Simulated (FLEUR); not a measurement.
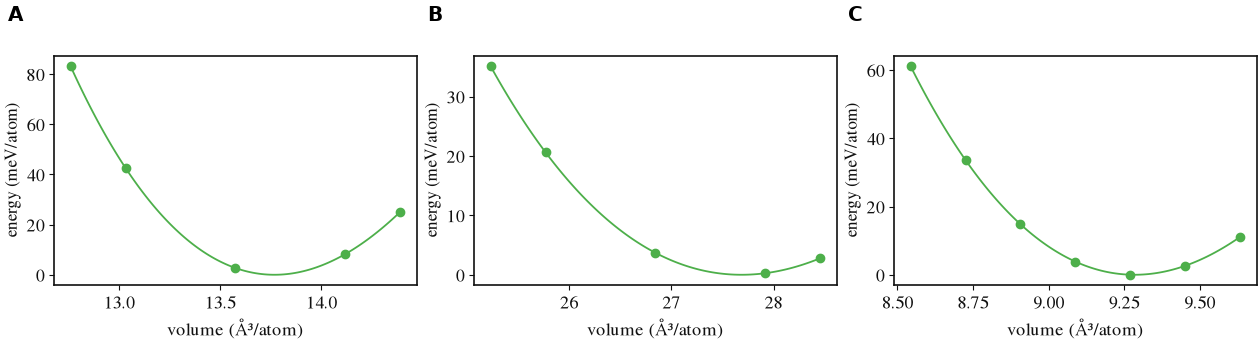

Each panel shows the energy against volume for one of these solids: NbB₂, P6/mmm (No. 191); Ru, P6_3/mmc (No. 194); Sr₃SnO, Pm-3m (No. 221).

How it was computed, with FLEUR MaX-R8.1 (later development tree): all-electron LAPW DFT, no spin polarisation; energies at scaled volumes of the given cell, shape and fractions fixed, counted from the fit's minimum, third-order Birch-Murnaghan fit. Level: PBE.

Match the panels to the solids.

A is Ru (energy from 2.71 meV/atom to 83.20 meV/atom, V0 13.77 Å³/atom, B0 312 GPa); B is Sr₃SnO (energy from 0.27 meV/atom to 35.12 meV/atom, V0 27.69 Å³/atom, B0 43.8 GPa); C is NbB₂ (energy from 0.02 meV/atom to 61.15 meV/atom, V0 9.285 Å³/atom, B0 288 GPa).

For NbB₂, limits of the calculation: shape and atomic fractions are frozen while scaling, which makes layered, chain and framework solids too stiff.

For Ru, limits of the calculation: shape and atomic fractions are frozen while scaling, which makes layered, chain and framework solids too stiff.

For Sr₃SnO, limits of the calculation: small basis for a fit.
